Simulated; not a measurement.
Start from this file.

```yaml
crystal:
  lattice:
    - [3.81281, 0.00000, 0.00000]
    - [0.00000, 3.81281, 0.00000]
    - [0.00000, 0.00000, 3.81281]
  atoms:
    - { symbol: Si, position: [0.00000, 0.00000, 0.00000] }
    - { symbol: Si, position: [0.00000, 0.50000, 0.50000] }
    - { symbol: Si, position: [0.50000, 0.00000, 0.50000] }
    - { symbol: Si, position: [0.50000, 0.50000, 0.00000] }
```

> Give a crystallographic description of this input.

The element is silicon. The structure has Fm-3m (No. 225) symmetry and a face-centred cubic lattice. Its structure type: face-centred cubic (Cu type). The cell holds four atoms. About every Si there are twelve Si in a cuboctahedral arrangement at 2.70 Å. The bonds build a three-dimensional framework.

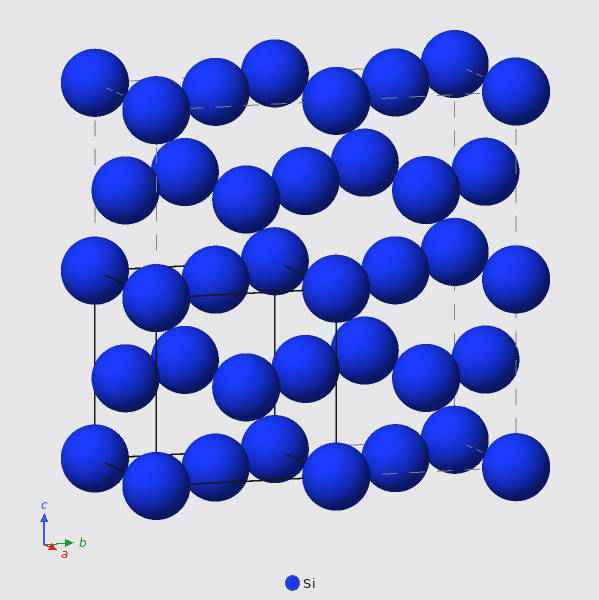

View slightly off an axis, drawn as a spheres-only model. The picture spans 1×2×2 cells, one conventional unit cell being drawn with solid lines.

The cell started as a structure as deposited in the Crystallography Open Database, with elements exchanged, so it need not be a known form of the compound. This is the structure after a relaxation with the program, DFT r2SCAN, scalar-relativistic, plane waves, PAW.

Time and hardware: a run of the r2SCAN cell relaxation behind this needed 19 s (wall time) on one thread of AMD EPYC 7R43 (Zen 3), with a peak memory of 0.37 GiB. Launch command: `dft run input.yaml --threads 1 --pin off --max-ram 2560MiB --backend cpu --events-out ev --progress --plain --runs-dir out`. The host was shared, so the time is rough. The program was a development build.
